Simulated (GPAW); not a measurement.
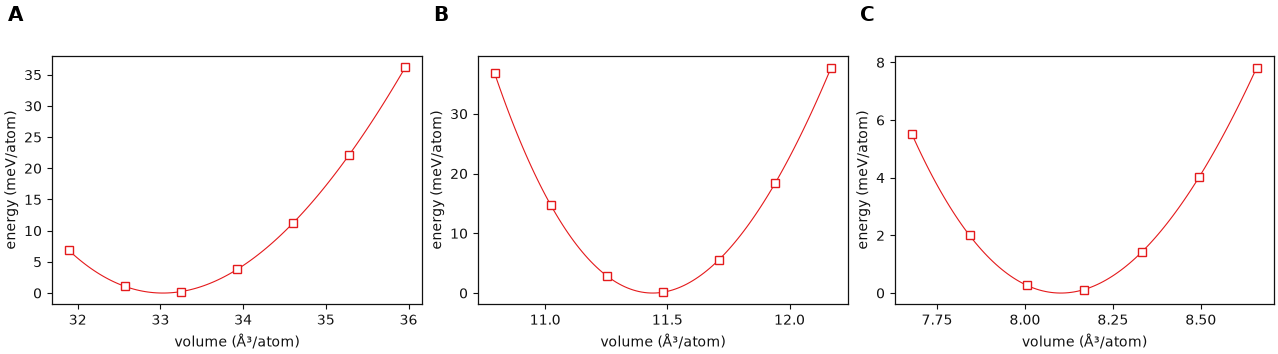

Each panel shows the energy against volume for one of these solids: HfN, Fm-3m (No. 225); LiF, Fm-3m (No. 225); Te, P3_121 (No. 152).

Method: PAW DFT in plane waves, on a grid or in atomic orbitals, no spin polarisation; energies at scaled volumes of the given cell, shape and fractions fixed, counted from the fit's minimum, third-order Birch-Murnaghan fit (GPAW 26.7.0). Level: PBEsol.

> Which panel belongs to which solid?

A is Te (energy from 0.23 meV/atom to 36.19 meV/atom, V0 33.03 Å³/atom, B0 52.4 GPa); B is HfN (energy from 0.12 meV/atom to 37.74 meV/atom, V0 11.44 Å³/atom, B0 290 GPa); C is LiF (energy from 0.12 meV/atom to 7.82 meV/atom, V0 8.102 Å³/atom, B0 73.1 GPa).

For LiF, limits of the calculation: the fit and the printed pressures may not fully agree, or the minimum may lie near the end of the range.

For Te, limits of the calculation: the atomic fractions, and in a volume scan the shape, are frozen while scaling, which makes layered, chain and framework solids too stiff.

Time and hardware: 3 timed runs behind this (PBEsol equation of state; inputs of 2 to 3 atoms) took 1.9 to 7.5 min of wall time each, on one thread of various Arm Neoverse and Intel Xeon processors. The hosts were shared with other jobs, which can slow a run.
